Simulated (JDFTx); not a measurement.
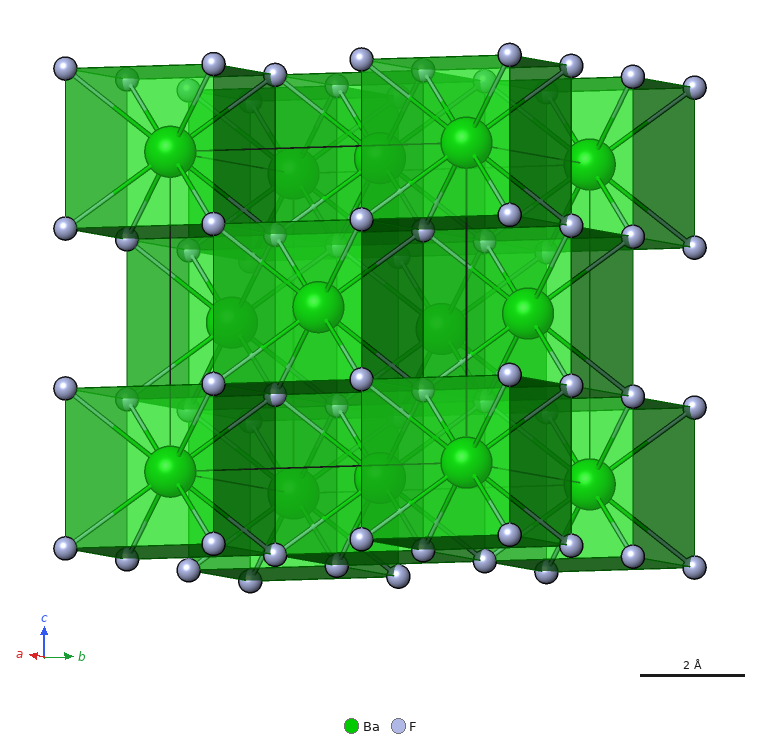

Fig. 1: The input geometry (polyhedral view of the cell 4 times as large as that of the calculation, set on its symmetry axes, seen at an oblique angle; polyhedra are completed across the faces of the cell).

## Run report: BaF2, wannier calculation

- system: BaF2 (3 atoms in the cell)
- method: Kohn-Sham DFT of a periodic cell, PBE, PseudoDojo-SR-PBE-0.5-standard, no spin polarisation (JDFTx 1.7.0 (patched build))

The structure derives from an entry of the Crystallography Open Database.

**Input file**
```
lattice Face-Centered Cubic 11.7164909453
coords-type Lattice
ion Ba     0.0000000000     0.0000000000     0.0000000000 1
ion F      0.7500000000     0.7500000000     0.7500000000 1
ion F      0.2500000000     0.2500000000     0.2500000000 1

ion-species pseudo/Ba.upf
ion-species pseudo/F.upf
elec-cutoff 42 336
elec-ex-corr gga-PBE
kpoint-folding 5 5 5
elec-smearing Fermi 0.0018374661
elec-n-bands 18
forces-output-coords Cartesian

wannier-initial-state run.$VAR
wannier-dump-name wannier.$VAR
wannier localizationMeasure RealSpace bStart 6 saveWfnsRealSpace no
wannier-minimize nIterations 1000 energyDiffThreshold 1e-6
wannier-center Gaussian 0.8016 0.7582 0.7824 1.2
wannier-center Gaussian 0.3092 0.3026 0.2472 1.2
wannier-center Gaussian 0.6363 0.7881 0.7685 1.2
wannier-center Gaussian 0.1381 0.3290 0.2657 1.2
wannier-center Gaussian 0.7632 0.6447 0.7782 1.2
wannier-center Gaussian 0.2625 0.1657 0.3082 1.2
```

Machine: 1 thread of Arm Neoverse V1, 24 GiB of memory available, shared host.

Launch command:
```bash
wannier -c 1 -i wannier.in -o wannier.out
```

**What the program printed**
```
*************** JDFTx 1.7.0 (patched build) ***************

Input parsed successfully to the following command list (including defaults):
[... the input with its defaults ...]

---------- Setting up symmetries ----------

Found 48 point-group symmetries of the bravais lattice
Found 48 space-group symmetries with basis
Applied RMS atom displacement 0 bohrs to make symmetries exact.

---------- Initializing the Grid ----------
R =
[            0      5.85825      5.85825  ]
[      5.85825            0      5.85825  ]
[      5.85825      5.85825            0  ]
unit cell volume = 402.099
G =
[  -0.536269   0.536269   0.536269  ]
[   0.536269  -0.536269   0.536269  ]
[   0.536269   0.536269  -0.536269  ]
Minimum fftbox size, Smin = [  72  72  72  ]
Chosen fftbox size, S = [  72  72  72  ]

---------- Initializing tighter grid for wavefunction operations ----------
R =
[            0      5.85825      5.85825  ]
[      5.85825            0      5.85825  ]
[      5.85825      5.85825            0  ]
unit cell volume = 402.099
G =
[  -0.536269   0.536269   0.536269  ]
[   0.536269  -0.536269   0.536269  ]
[   0.536269   0.536269  -0.536269  ]
Minimum fftbox size, Smin = [  52  52  52  ]
Chosen fftbox size, S = [  54  54  54  ]

---------- Exchange Correlation functional ----------
Initalized PBE GGA exchange.
Initalized PBE GGA correlation.

---------- Setting up pseudopotentials ----------
Width of ionic core gaussian charges (only for fluid interactions / plotting) set to 0

Reading pseudopotential file 'pseudo/Ba.upf':
  'Ba' pseudopotential, 'PBE' functional
  Generated using ONCVPSP code by D. R. Hamann
  10 valence electrons, 3 orbitals, 8 projectors, 1001 radial grid points, with lMax = 3
    5S    l: 0   occupation:  2.0   eigenvalue: -1.237518
    5P    l: 1   occupation:  6.0   eigenvalue: -0.688554
    6S    l: 0   occupation:  2.0   eigenvalue: -0.118700
  Core radius for overlap checks: 2.05 bohrs.

Reading pseudopotential file 'pseudo/F.upf':
  'F' pseudopotential, 'PBE' functional
  Generated using ONCVPSP code by D. R. Hamann
  7 valence electrons, 2 orbitals, 5 projectors, 832 radial grid points, with lMax = 2
    2S    l: 0   occupation:  2.0   eigenvalue: -1.098789
    2P    l: 1   occupation:  5.0   eigenvalue: -0.408344
  Core radius for overlap checks: 1.56 bohrs.

Initialized 2 species with 3 total atoms.

Folded 1 k-points by 5x5x5 to 125 k-points.

---------- Setting up k-points, bands, fillings ----------
Reduced to 10 k-points under symmetry.
Computing the number of bands and number of electrons
Reading initial fillings from 'run.fillings'.
nElectrons:  24.000000   nBands: 18   nStates: 10

----- Setting up reduced wavefunction bases (one per k-point) -----
average nbasis = 5226.984 , ideal nbasis = 5227.579

---------- Setting up ewald sum ----------
Optimum gaussian width for ewald sums = 2.486850 bohr.
Real space sum over 1331 unit cells with max indices [  5  5  5  ]
Reciprocal space sum over 3375 terms with max indices [  7  7  7  ]

---------- Allocating electronic variables ----------
Reading eigenvalues from 'run.eigenvals'.
Initializing wave functions:  reading from 'run.wfns'

----- Initializing Supercell corresponding to k-point mesh -----
Lattice vector linear combinations in supercell:
[   5   0   0  ]
[   0   5   0  ]
[   0   0   5  ]
Supercell lattice vectors:
[  0  29.2912  29.2912  ]
[  29.2912  0  29.2912  ]
[  29.2912  29.2912  0  ]

---------- Initializing Wannier Function solver ----------

---------- Initializing supercell grid for Wannier functions ----------
R =
[            0      29.2912      29.2912  ]
[      29.2912            0      29.2912  ]
[      29.2912      29.2912            0  ]
unit cell volume = 50262.3
G =
[  -0.107254   0.107254   0.107254  ]
[   0.107254  -0.107254   0.107254  ]
[   0.107254   0.107254  -0.107254  ]
Minimum fftbox size, Smin = [  124  124  124  ]
Chosen fftbox size, S = [  126  126  126  ]
Constructing Wigner-Seitz cell: 12 faces (12 quadrilaterals, 0 hexagons)
nbasis = 6567 for k = [   0.000   0.000   0.000  ]
nbasis = 653373 for k = [   0.000   0.000   0.000  ]

WannierMinimize: Iter:   0  Omega:  2.298087479025997e+01  |grad|_K:  2.239e+00
WannierMinimize: Iter:   1  Omega:  2.193608677984325e+01  |grad|_K:  1.798e+00  alpha:  1.000e+00  linmin:  7.277e-01
WannierMinimize: Iter:   2  Omega:  2.135239843295860e+01  |grad|_K:  1.038e+00  alpha:  1.000e+00  linmin:  3.052e-01
WannierMinimize: Iter:   3  Omega:  2.126328898617384e+01  |grad|_K:  6.106e-01  alpha:  1.000e+00  linmin:  4.746e-01
WannierMinimize: Iter:   4  Omega:  2.123168306807171e+01  |grad|_K:  2.376e-01  alpha:  1.000e+00  linmin: -4.093e-01
WannierMinimize: Iter:   5  Omega:  2.121834413884151e+01  |grad|_K:  1.994e-01  alpha:  1.000e+00  linmin: -6.928e-01
WannierMinimize: Iter:   6  Omega:  2.119849538611579e+01  |grad|_K:  3.152e-01  alpha:  1.000e+00  linmin:  5.279e-03
WannierMinimize: Iter:   7  Omega:  2.119438436713052e+01  |grad|_K:  1.729e-01  alpha:  3.294e-01  linmin: -4.513e-06
WannierMinimize: Iter:   8  Omega:  2.119257881708402e+01  |grad|_K:  6.033e-02  alpha:  1.000e+00  linmin: -7.746e-01
WannierMinimize: Iter:   9  Omega:  2.119218960647090e+01  |grad|_K:  3.396e-02  alpha:  1.000e+00  linmin: -4.500e-01
[... 19 further cycles ...]
WannierMinimize: Iter:  29  Omega:  2.118780523793943e+01  |grad|_K:  1.737e-02  alpha:  1.000e+00  linmin: -2.089e-02
WannierMinimize: Iter:  30  Omega:  2.118777770574735e+01  |grad|_K:  1.306e-02  alpha:  1.000e+00  linmin: -3.934e-02
WannierMinimize: Iter:  31  Omega:  2.118772739126407e+01  |grad|_K:  1.120e-02  alpha:  1.000e+00  linmin: -1.484e-01
WannierMinimize: Iter:  32  Omega:  2.118771018692986e+01  |grad|_K:  1.573e-02  alpha:  1.000e+00  linmin:  6.100e-03
WannierMinimize: Iter:  33  Omega:  2.118769807825066e+01  |grad|_K:  4.805e-03  alpha:  1.000e+00  linmin:  1.143e-02
WannierMinimize: Iter:  34  Omega:  2.118769548452513e+01  |grad|_K:  3.138e-03  alpha:  1.000e+00  linmin: -3.256e-01
WannierMinimize: Iter:  35  Omega:  2.118769263588276e+01  |grad|_K:  2.612e-03  alpha:  1.000e+00  linmin: -3.641e-01
WannierMinimize: Iter:  36  Omega:  2.118769109207549e+01  |grad|_K:  3.959e-03  alpha:  1.000e+00  linmin:  3.831e-02
WannierMinimize: Iter:  37  Omega:  2.118769037423539e+01  |grad|_K:  2.299e-03  alpha:  1.000e+00  linmin:  3.274e-01
WannierMinimize: Iter:  38  Omega:  2.118769006225176e+01  |grad|_K:  6.221e-04  alpha:  1.000e+00  linmin: -1.865e-01
WannierMinimize: Converged (|Delta Omega|<1.000000e-06 for 2 iters).

Optimum spread:
	Omega:  2.118769006225176e+01
	OmegaI: 2.109576566574668e+01

Centers in lattice coords:
	[ 0.758627 0.758596 0.744407 ] spread: 3.53276 bohr^2
	[ 0.242385 0.246762 0.243984 ] spread: 3.53021 bohr^2
	[ 0.733501 0.758058 0.752745 ] spread: 3.53063 bohr^2
	[ 0.265942 0.248739 0.243546 ] spread: 3.53104 bohr^2
	[ 0.757871 0.733346 0.75285 ] spread: 3.53045 bohr^2
	[ 0.241674 0.254499 0.262469 ] spread: 3.5326 bohr^2
Dumping 'wannier.mlwfH' ... done. Relative discarded imaginary part: 3.372968e-08
Done!
```

**Results in brief**

- outcome: converged
- space group (tolerance 0.01 Å): Fm-3m (225)
- wall time: 65 s
- peak memory: 0.38 GiB

**Remarks**

Points of doubt noted for this run: coarse mesh; may be a local minimum.
